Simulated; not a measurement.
# Ga: a failed or faulty run and its cure

System: Ga (I-43d, 6 atoms in the cell).
Method of run 1: DFT, r2SCAN, plane waves, PAW.

The structure derives from an entry of the Crystallography Open Database. Text and figures count atoms from 1; the logs count them from 0 in places.

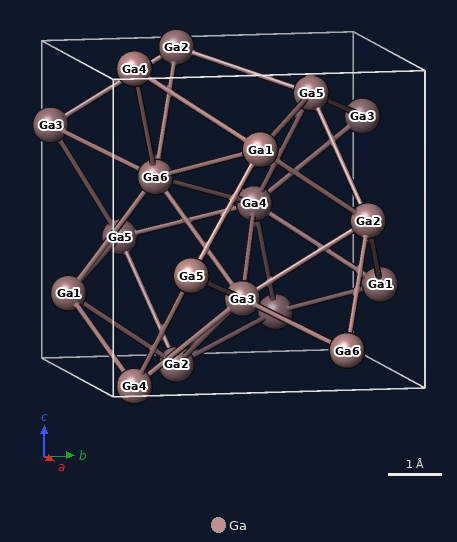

**Figure 1.** The input geometry (ball-and-stick view of the cell 2 times as large as that of the calculation, set on its symmetry axes, seen slightly off an axis; atoms are numbered from 1 in the order of the input).

### Input, run 1
```yaml
crystal:
  lattice:
    - [-3.0524116575, 3.0524116575, 3.0524116575]
    - [3.0524116575, -3.0524116575, 3.0524116575]
    - [3.0524116575, 3.0524116575, -3.0524116575]
  atoms:
    - { symbol: Ga, position: [0.25, 0.625, 0.375] }
    - { symbol: Ga, position: [0.375, 0.25, 0.625] }
    - { symbol: Ga, position: [0.75, 0.875, 0.125] }
    - { symbol: Ga, position: [0.125, 0.75, 0.875] }
    - { symbol: Ga, position: [0.625, 0.375, 0.25] }
    - { symbol: Ga, position: [0.875, 0.125, 0.75] }
basis:
  ecutwfc: 500
kpoints:
  mp_grid: { grid: [8, 8, 8] }
hamiltonian:
  xc: r2scan
scf:
  occupations: { method: gaussian, width: 0.1 }
  max_iter: 60
output:
  forces: true
  eigenvalues: true
  stress: true
magnetization:
  spin_polarized: many
```

Launched with:
```bash
dft run input.yaml --threads 1 --pin off --max-ram 2560MiB --backend cpu --events-out ev --progress --plain --runs-dir out
```

Hardware: 1 thread of Arm Neoverse V1, 24 GiB of memory available, shared host.

### Output (run 1)
```
Error: YAML parse error: error: line 27 column 19: invalid boolean (strict mode expects true/false)
  --> <input>:27:19
   |
25 |   stress: true
26 | magnetization:
27 |   spin_polarized: many
   |                   ^ invalid boolean (strict mode expects true/false)
```

Question: What went wrong, and how is the input to be mended?

Answer: The input was spoiled on purpose: a value of the wrong type (`magnetization.spin_polarized`). The program refused the input: “YAML parse error: error: line 27 column 19: invalid boolean (strict mode expects true/false) --> <input>:27:19 | 25 | stress: true 26 | magnetization: 27 | spin_polarized: many | ^ invalid boolean (strict mode expects true/false)”

A run of the same system that converges differs from this input as follows (lines with − go, lines with + come):
```diff
-  max_iter: 60
-magnetization:
-  spin_polarized: many
+  write_density: true
+  write_potential: true
+  elf: true
+  volumetric_format: npy
```

### Output, shortened to warnings, some set-up lines, iterations and results (run 2)
```
Basis set: ecut = 500 eV, 2899 PW (Γ), exchange–correlation on 160×160×160 points (64 copies of the dense FFT grid, shifted against one another)
Symmetry: 24 space group operations
k-points: 29 of 512 (time reversal used)
Initial density: superposition of atomic densities (neutral atoms: chi_scale 0, normalization atom), corrected by the library's trained network
[...]
SCF iter   1: F=—  HF=-22740.783086 eV  |F-HF|=—  |Δ(HF+E_count)|=         —  Δρ=1.15e-2  dr2=5.39e-2  dr2_τ=2.85e-3  ethr=1.77e-3  ⟨swp⟩=5.9  Hψ=4797  notcnv=0  defer=3
SCF iter   2: F=—  HF=-22740.821774 eV  |F-HF|=—  |Δ(HF+E_count)|=   3.87e-2  Δρ=3.03e-3  dr2=3.40e-3  dr2_τ=1.61e-4  ethr=6.90e-5  ⟨swp⟩=2.0  Hψ=2900  notcnv=0  defer=58
SCF iter   3: F=—  HF=-22740.822308 eV  |F-HF|=—  |Δ(HF+E_count)|=   5.33e-4  Δρ=2.50e-3  dr2=2.59e-3  dr2_τ=1.77e-5  ethr=4.36e-6  ⟨swp⟩=2.0  Hψ=2423  notcnv=0  defer=58
SCF iter   4: F=—  HF=-22740.822801 eV  |F-HF|=—  |Δ(HF+E_count)|=   4.94e-4  Δρ=8.16e-4  dr2=3.36e-4  dr2_τ=2.16e-6  ethr=3.32e-6  ⟨swp⟩=2.0  Hψ=1576  notcnv=0  defer=58
SCF iter   5: F=—  HF=-22740.822952 eV  |F-HF|=—  |Δ(HF+E_count)|=   1.50e-4  Δρ=2.02e-4  dr2=2.54e-5  dr2_τ=1.01e-7  ethr=4.31e-7  ⟨swp⟩=2.4  Hψ=1878  notcnv=0  defer=58
SCF iter   6: F=—  HF=-22740.822973 eV  |F-HF|=—  |Δ(HF+E_count)|=   2.19e-5  Δρ=2.17e-5  dr2=4.10e-7  dr2_τ=2.10e-9  ethr=3.26e-8  ⟨swp⟩=2.8  Hψ=2201  notcnv=0  defer=58
SCF iter   7: F=-22740.822974 eV  HF=-22740.822974 eV  |F-HF|=1.00e-8  |Δ(HF+E_count)|=   5.08e-7  Δρ=3.48e-6  dr2=1.21e-8  dr2_τ=7.33e-11  ethr=1.28e-10  ⟨swp⟩=12.1  …
SCF 1 converged in 7 iterations: F = -22740.822974 eV  dr2 = 1.21e-8
  Residual-converged pass: ⟨swp⟩=1.0  Hψ=1480  notcnv=0  max |occ|·‖R‖ = 7.0e-9 eV (tolerance 1.0e-8 eV)  dr2=1.21e-8  dr2_τ=7.33e-11  dr2_onsite=1.84e-9  max |Δocc| = 1.2e-11
SCF converged after 7 iterations
Free energy (F): -22740.822974 eV
Harris-Foulkes:  -22740.822974 eV  (|F-HF|=1.00e-8)
Internal energy: -22740.809588 eV  (E = F + TS)
E sigma→0 (E₀):  -22740.816281 eV
Entropy (-TS):   -0.013386 eV (-2.231 meV/atom)
Fermi energy:    9.460376 eV
--- Per-component energies (eV) ---
  E_band       = -265.129689
  E_kinetic    = 684.006704
  E_local      = -10792.744560  (includes V_loc(G=0)·N_el)
  E_nonlocal   = 2546.014203
  E_hartree    = 5075.539568
  E_xc         = -373.534665
  E_vxc        = -357.382955  (∫ρ·V_xc dr)
  E_paw        = -12003.822033  (= ΣΔE_a)
  E_vpaw       = -2516.096090  (= ΣTr[D̂ρ^β])
  E_aug_tail   = -0.000243  (compensation charges beyond the density's cutoff)
  E_vtau       = 20.000552  (kinetic-family band-sum trace: ∫τ·v_τ [+ j·A + Jᵃ·Aᵃ] dr)
  E_ewald      = -7872.350144
  E_core_change = -3.918419  (= ΣΔE_core)
  E_smearing   = -0.013386  (= −TS)
  E_closure    = 0.000000  (closes the sum)
  Σ components = -22740.822974   (vs F -22740.822974, Δ=0.00e0)
--- Forces (eV/Å), atoms counted from 1 ---
  atom   1  Ga     0.00000000     0.00000000    -0.00000000
  atom   2  Ga     0.00000000    -0.00000000     0.00000000
  atom   3  Ga     0.00000000     0.00000000    -0.00000000
  atom   4  Ga    -0.00000000     0.00000000    -0.00000000
  atom   5  Ga     0.00000000    -0.00000000     0.00000000
  atom   6  Ga     0.00000000     0.00000000    -0.00000000
  max |Σ_I F_I| component: 1.42e-16 eV/Å
--- Stress (GPa, compression-positive) ---
       -2.971528      -0.000000       0.000000
       -0.000000      -2.971528       0.000000
       -0.000000      -0.000000      -2.971528
  P = ⅓ Tr σ = -2.9715 GPa (-29.715 kbar)
```

### The two runs side by side

| quantity | run 1 | run 2 |
| --- | --- | --- |
| outcome | refused | converged |
| free energy per atom (eV) | – | −3790.1372 |
| gap on the mesh (eV) | – | 0.00 |
| pressure (GPa) | – | −2.97 |
| volume per atom (Å³) | – | 18.96 |
| largest force (eV/Å) | – | 0.000 |
| SCF iterations | – | 7 |
| irreducible k-points | – | 29 |
| plane waves at Γ | – | 2899 |
